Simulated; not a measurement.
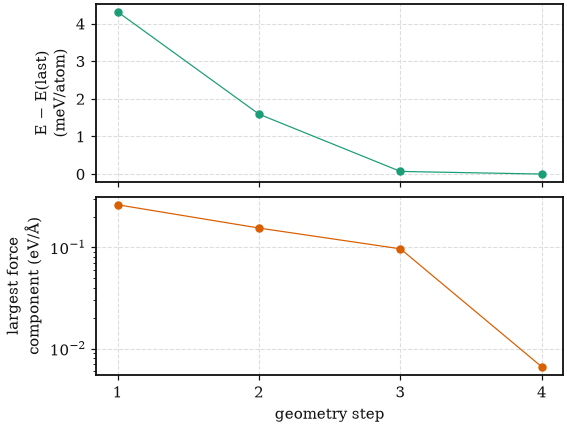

History of a geometry optimisation. The volume is held, while cell shape and atoms may move. A closing SCF on a freshly chosen basis isn't drawn.

GeO₂ (P3_121, 9 atoms in the cell; volume × 1.06, shape and atoms relaxed); the program, DFT r2SCAN, scalar-relativistic, plane waves, PAW; cutoff 500 eV, 6×6×4 k-mesh, Gaussian smearing of 0.02 eV.

**How did it end, and what did it gain?**

The optimisation met its thresholds at geometry 4, counting the start as the first. The energy fell by about 4.3 meV/atom from the first step to the last. The largest force component goes from about 0.26 eV/Å at the start to 7 × 10⁻³ eV/Å at the end.

The r2SCAN fixed-volume relaxation behind this (9 atoms in its input) took 69 s on 2 threads of Arm Neoverse V2, with a peak memory of 0.69 GiB. The host was shared, so the time is rough. The program was a development build.
